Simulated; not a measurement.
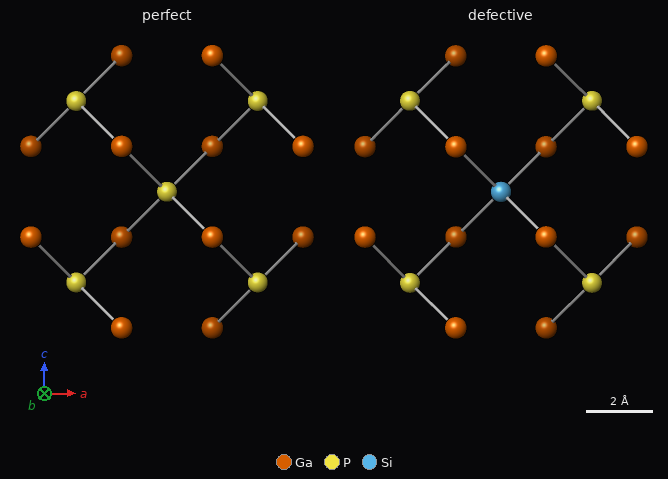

Left: perfect GaP. Right: the same region with one point defect, after relaxing the atoms in a supercell of 32 sites. A ball-and-stick model of the atoms within 4.6 Å of one point, in a slice 4.2 Å thick across the line of sight, seen along the b axis.

All numbers below come from DFT PBE, scalar-relativistic, plane waves, PAW. (plane-wave cutoff 420 eV; k-point mesh 2 × 2 × 2; occupations gaussian; smearing width 0.01 eV; mesh shifted by (0.5, 0.5, 0.5); no spin polarisation) The cell is small and the k-mesh coarse, so the numbers are rough. A uniform background neutralises the charged cell. The axes drawn are those of the host's conventional cell.

**What kind of defect was made?**

A phosphorus atom is replaced by silicon.

The charge state of the cell is −1.

**What does the relaxation do around it?**

In the host the P atom has 4 Ga at 2.38 Å; the Si atom ends with 4 Ga at 2.37 Å.

Of two of the runs behind this (inputs of 32 atoms), the shorter took 14 s of wall time and the longer 98 s, on 4 threads of Arm Neoverse V1 or Intel Xeon Platinum 8259CL (Skylake/Cascade Lake). The machines were shared, so the times are rough. The program was a development build.
